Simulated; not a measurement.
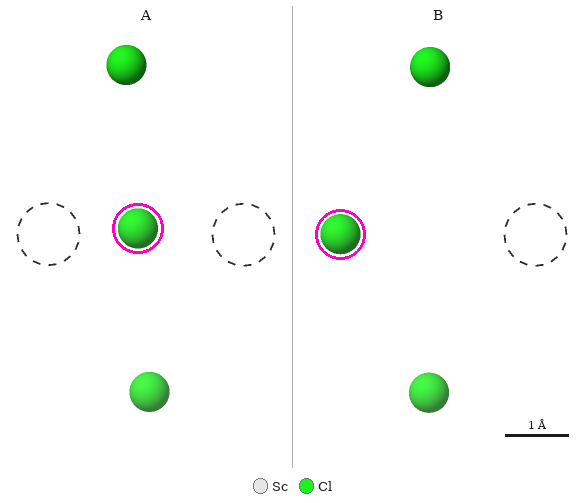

A vacancy jump of chlorine in ScCl₃ (R-3 phase), in a cell of charge +1 (on a uniform background) with 15 atoms, whose images lie 6.4 Å apart. One frame is the relaxed vacancy; in the other the neighbouring Cl atom (ringed) was set half-way along its jump of 3.37 Å and all atoms were relaxed in the symmetry of that start. Dashed circles mark empty sites. A ball-and-stick model of the slice 3.8 Å thick through the jump, out to 4.1 Å from its middle, seen across the jump.

Level of theory: DFT PBE+D3(BJ), scalar-relativistic, plane waves, PAW. Settings: plane-wave cutoff 420 eV; k-point mesh 3 × 3 × 4; occupations gaussian; smearing width 0.05 eV; no spin polarisation; atoms relaxed in a fixed cell; force threshold 0.02 eV/Å.

Question: Which frame is the half-way one, and how far apart are the two in energy?

Answer: Frame A is the half-way start after relaxation. It lies 0.56 eV above the relaxed vacancy. The atom stays half-way, on the straight line. The symmetry of the start was kept and can hold it there, so for a path with one hump at the middle this is the barrier or an upper bound to it. There it has 2 Sc as nearest neighbours, the closest at 2.33 Å. The gap on the mesh is 1.85 eV with the relaxed vacancy and 1.74 eV half-way.

Limits of the set-up: the periodic images lie only 6.4 Å apart, so the values are limited by the cell's size; the cell is charged, on a uniform background, and energies carry no finite-size correction.

Timing: of two of the runs behind this (PBE+D3(BJ) relaxation; inputs of 15 atoms), the shorter took 65 s of wall time and the longer 2.1 min, on 4 threads of Arm Neoverse V1. Launch command: `dft run input.yaml --threads 4 --pin off --max-ram 9216MiB --backend cpu --events-out ev --progress --plain --runs-dir out`. The hosts were shared, and the program was a development build.
